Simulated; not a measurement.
# Mo3Se4: what the fields show

```cif
data_structure
_symmetry_space_group_name_H-M 'P 1'
_symmetry_Int_Tables_number 1
_cell_length_a 9.4624
_cell_length_b 9.4624
_cell_length_c 11.1853
_cell_angle_alpha 90.000
_cell_angle_beta 90.000
_cell_angle_gamma 120.000
_cell_volume 867.32
loop_
_atom_site_label
_atom_site_type_symbol
_atom_site_fract_x
_atom_site_fract_y
_atom_site_fract_z
_atom_site_occupancy
Mo1 Mo 0.16149 0.51416 0.06112 1
Mo2 Mo 0.82816 0.84749 0.39445 1
Mo3 Mo 0.49483 0.18082 0.72778 1
Mo4 Mo 0.48584 0.64734 0.06112 1
Mo5 Mo 0.15251 0.98067 0.39445 1
Mo6 Mo 0.81918 0.31401 0.72778 1
Mo7 Mo 0.35266 0.83851 0.06112 1
Mo8 Mo 0.01933 0.17184 0.39445 1
Mo9 Mo 0.68599 0.50517 0.72778 1
Mo10 Mo 0.50517 0.81918 0.27222 1
Mo11 Mo 0.17184 0.15251 0.60555 1
Mo12 Mo 0.83851 0.48584 0.93888 1
Mo13 Mo 0.18082 0.68599 0.27222 1
Mo14 Mo 0.84749 0.01933 0.60555 1
Mo15 Mo 0.51416 0.35266 0.93888 1
Mo16 Mo 0.31401 0.49483 0.27222 1
Mo17 Mo 0.98067 0.82816 0.60555 1
Mo18 Mo 0.64734 0.16149 0.93888 1
Se1 Se 0.29567 0.33742 0.08526 1
Se2 Se 0.96234 0.67075 0.41859 1
Se3 Se 0.62901 0.00408 0.75193 1
Se4 Se 0.66258 0.95825 0.08526 1
Se5 Se 0.32925 0.29159 0.41859 1
Se6 Se 0.99592 0.62492 0.75193 1
Se7 Se 0.04175 0.70433 0.08526 1
Se8 Se 0.70841 0.03766 0.41859 1
Se9 Se 0.37508 0.37099 0.75193 1
Se10 Se 0.37099 0.99592 0.24807 1
Se11 Se 0.03766 0.32925 0.58141 1
Se12 Se 0.70433 0.66258 0.91474 1
Se13 Se 0.00408 0.37508 0.24807 1
Se14 Se 0.67075 0.70841 0.58141 1
Se15 Se 0.33742 0.04175 0.91474 1
Se16 Se 0.62492 0.62901 0.24807 1
Se17 Se 0.29159 0.96234 0.58141 1
Se18 Se 0.95825 0.29567 0.91474 1
Se19 Se 0.00000 0.00000 0.21505 1
Se20 Se 0.66667 0.33333 0.54838 1
Se21 Se 0.33333 0.66667 0.88171 1
Se22 Se 0.66667 0.33333 0.11829 1
Se23 Se 0.33333 0.66667 0.45162 1
Se24 Se 0.00000 0.00000 0.78495 1
```

Space group R-3; computed without spin polarisation.

Theory: DFT PBEsol, scalar-relativistic, plane waves, PAW.

In a PAW calculation such maps are meaningful between the atoms, not at the nuclei.

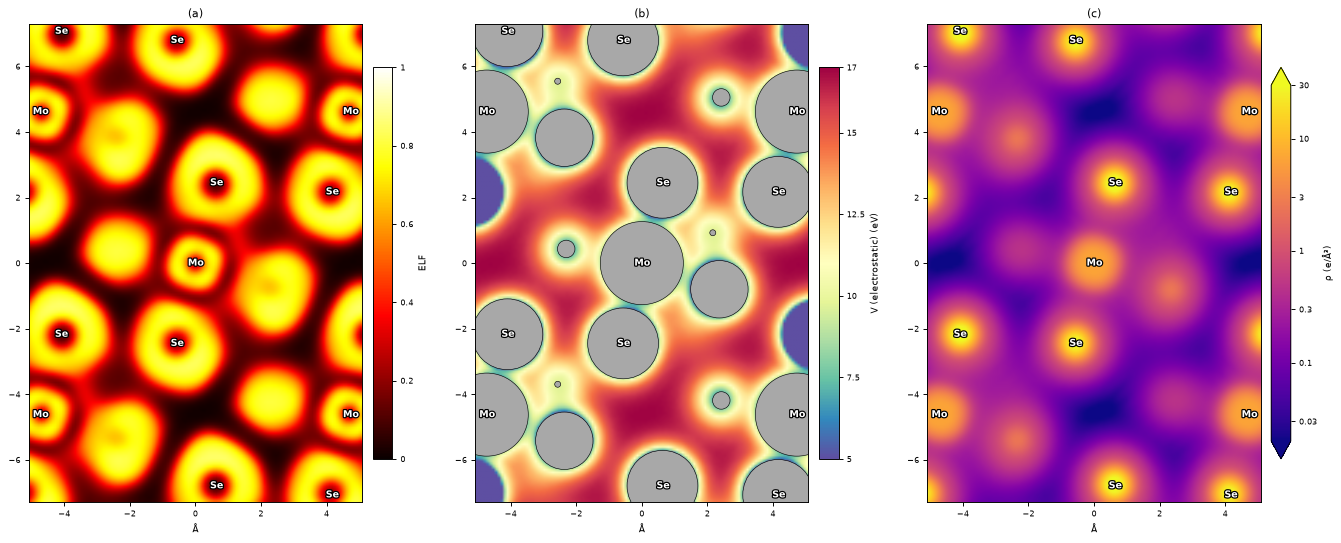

Figure 1. (a) electron localisation function; (b) electrostatic potential (local pseudopotential plus Hartree) felt by an electron; (c) valence electron density on the (101) plane of the conventional cell. Grey discs cover the atomic cores in the potential map.

### What do the fields say about this system?

Atoms in the plane: Mo and Se. Atoms just off the plane (Se, 0.6 Å away) can leave unmarked features too. Mo–Se (2.52 Å): the density is about 0.48 e/Å³ at the midpoint; the ELF is about 0.35 at the midpoint. Between the atoms the lowest density in this plane is 0.02 e/Å³. The features right at Mo lie inside the PAW spheres, where the map follows smoothed inner orbitals and isn't to be read closely. Outside the cores the potential energy rises away from the atoms and is highest about 2.2 Å from the nearest atoms; its zero is arbitrary.

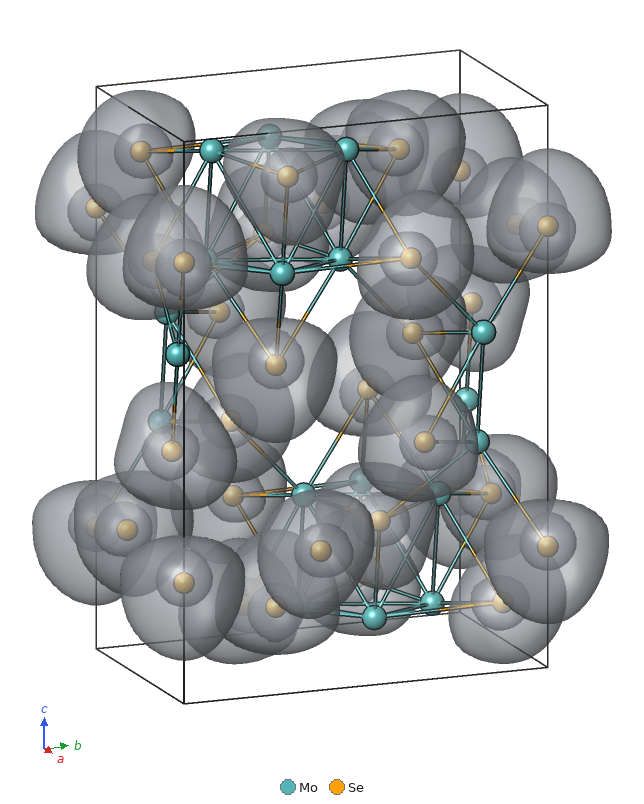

Figure 2. Isosurface of the electron localisation function at 0.65 (grey), seen slightly off an axis. Only the valence region is drawn (cores and ρ < 0.01 e/Å³ removed). Sticks mark near contacts.

### Identify the bonds, lone pairs and shells in this picture.

At this value the surface marks out 24 regions wrapped around Se (the valence shell of each), counted in one cell of 42 atoms. Any copies at cell faces, edges or corners count once.


 Mo–Mo (2.67 Å): the ELF is about 0.40 at the midpoint.

### Does the calculation make it a metal, or give it a gap?

It has no gap at the Fermi level in this calculation; for some compounds with open d or f shells that is a failure of the functional, or of the magnetic order tried, and not a property.

The PBEsol cell relaxation behind this (14 atoms in its input) took 4 min of wall time on 4 threads of Intel Xeon Platinum 8488C (Sapphire Rapids), with a peak memory of 1.8 GiB. Launch command: `dft run input.yaml --threads 4 --pin off --max-ram 10240MiB --backend cpu --events-out ev --progress --plain --runs-dir out`. The host was shared, and the program was a development build.
